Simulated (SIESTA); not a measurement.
## Energy of Pd along an even scaling of the cell

System: Pd (P6₃/mmc, 2 atoms in the cell).
Method: Kohn-Sham DFT of a periodic cell, PBEsol, PseudoDojo 0.4 standard, converted to PSML, no spin polarisation (SIESTA 5.4.2).

The 7 runs differ only in the geometry, by an even scaling of the cell at fixed fractional positions. The structure derives from a Materials Project entry.

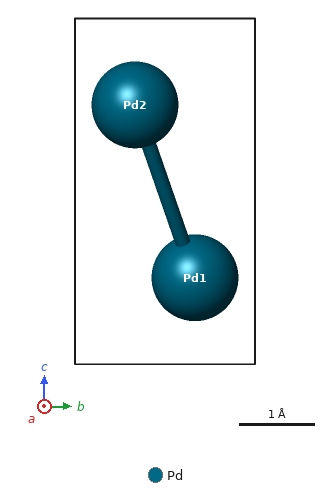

Figure 1. The structure of run 4 (ball-and-stick view of the cell of the calculation, along the a axis; atoms are numbered from 1 in the order of the input). An atom can appear more than once, as a periodic image.

### Input of run 4
```
SystemName                      Pd
SystemLabel                     Pd
NumberOfSpecies                 1
NumberOfAtoms                   2
%block ChemicalSpeciesLabel
  1  46 Pd
%endblock ChemicalSpeciesLabel

LatticeConstant                 1.0 Ang
%block LatticeVectors
     2.7836650458     0.0000000000     0.0000000000
    -1.3918325229     2.4107246453     0.0000000000
     0.0000000000     0.0000000000     4.6288930000
%endblock LatticeVectors
AtomicCoordinatesFormat         Fractional
%block AtomicCoordinatesAndAtomicSpecies
     0.3333333333     0.6666666667     0.2500000000  1  Pd
     0.6666666667     0.3333333333     0.7500000000  1  Pd
%endblock AtomicCoordinatesAndAtomicSpecies

%block kgrid.MonkhorstPack
   11   0   0  0.0
    0  11   0  0.0
    0   0   6  0.0
%endblock kgrid.MonkhorstPack
XC.Functional                   GGA
XC.Authors                      PBEsol
PAO.BasisSize                   DZP
PAO.EnergyShift                 0.003 Ry
Mesh.Cutoff                     800 Ry
OccupationFunction              FD
ElectronicTemperature           0.05 eV
MaxSCFIterations                120
SCF.MustConverge                false
SCF.Mixer.Method                Pulay
SCF.Mixer.Weight                0.25
SCF.Mixer.History               8
SCF.DM.Tolerance                5.0e-05
SCF.H.Tolerance                 1.0e-03 eV
WriteForces                     true
Charge.Mulliken                 end
%block PAO.Basis
  Pd 5
  n=4 0 2
    2.827 0.000
  n=5 0 2
    8.651 0.000
  n=4 1 2
    3.241 0.000
  n=5 1 1
    8.651
  n=4 2 2
    5.842 0.000
%endblock PAO.Basis
```

Command:
```bash
siesta < Pd.fdf > Pd.out 2>&1
```

Lattice vectors (Å) and fractional positions of run 4:
```
   2.783665    0.000000    0.000000
  -1.391833    2.410725    0.000000
   0.000000    0.000000    4.628893
Pd  0.333333  0.666667  0.250000
Pd  0.666667  0.333333  0.750000
```

Run 5 differs from it as follows:
```diff
-     2.7836650458     0.0000000000     0.0000000000
-    -1.3918325229     2.4107246453     0.0000000000
-     0.0000000000     0.0000000000     4.6288930000
+     2.8021004509     0.0000000000     0.0000000000
+    -1.4010502255     2.4266901745     0.0000000000
+     0.0000000000     0.0000000000     4.6595488139
```

### Results, with one run withheld

| run | volume per atom (Å³) | free energy per atom, from the lowest run given (meV) | pressure (GPa) |
| --- | --- | --- | --- |
| 1 | 14.600 | 0.00 | 0.70 |
| 2 | 14.910 | 2.50 | −3.13 |
| 3 | 15.221 | 11.83 | −6.43 |
| 4 | 15.531 | 27.18 | −9.31 |
| 5 | 15.842 | ? | ? |
| 6 | 16.153 | 72.26 | −13.80 |
| 7 | 16.463 | 100.79 | −15.54 |

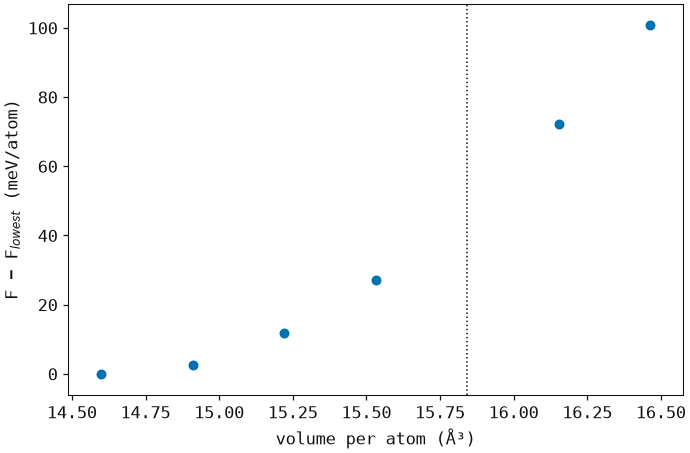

Figure 2. Free energy per atom of the runs given; the dotted line marks run 5.

Fit the runs given and predict run 5.

A cubic polynomial in V^(−2/3) (the Birch–Murnaghan form), fitted to the 6 runs given, misses them by at most 0.06 meV per atom. With x = V^(−2/3) − 0.16116 Å⁻², it reads F = 22.966 − 7735.6 x + 6.2603e+05 x² + 3.7889e+06 x³ (meV per atom). At run 5 it gives 47.51 meV per atom, and the run itself gives 47.58. The slope of the fit gives a pressure −dF/dV of −11.70 GPa there, and the run prints −11.64 GPa. The two needn't agree exactly: the fit is approximate, and the printed stress carries an error of its own. The fit has its minimum at 14.650 Å³ per atom, where V d²F/dV² gives 188 GPa. Cell shape and fractional positions are held, so this is the stiffness under even scaling; the relaxed bulk modulus wasn't computed.

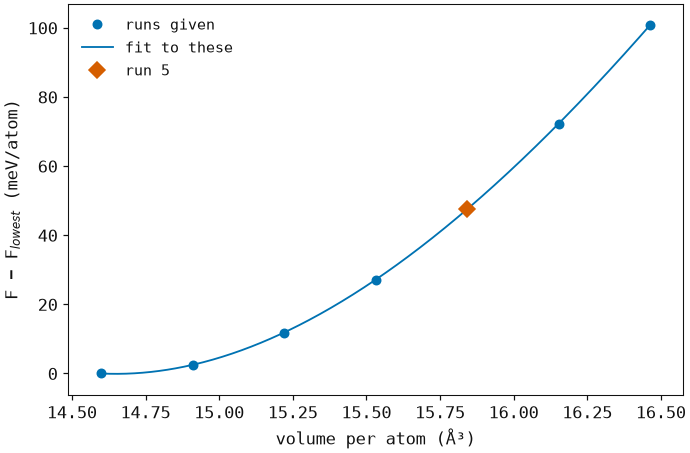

Figure 3. The fit and the withheld run.

### Some lines of the output (run 5)
```
[...]
outcell: Cell volume (Ang**3)        :     31.6841
stepf: Fermi-Dirac step function
siesta: Etot    =     -7338.270287
siesta: FreeEng =     -7338.315897
        iscf     Eharris(eV)        E_KS(eV)     FreeEng(eV)     dDmax    Ef(eV) dHmax(eV)
siesta: E_KS(eV) =            -7338.4286
siesta: E_KS - E_eggbox =     -7338.4286
siesta: Etot    =     -7338.428616
siesta: FreeEng =     -7338.478780
siesta:         Fermi =      -7.379989
siesta: Cell volume =         31.684138 Ang**3
    Orbital volume contribution        =           2.819046 eV
```

Notes: Points of doubt noted for this run: mulliken charges mean little with such far-reaching orbitals. With a small basis of atomic orbitals these values can differ much from converged plane-wave results.

Run times: 7 timed runs behind this (PBEsol single point; inputs of 2 atoms) needed 64 to 83 s of wall time each (median 78 s), on one thread of Arm Neoverse V1. The hosts were shared with other jobs, which can slow a run.
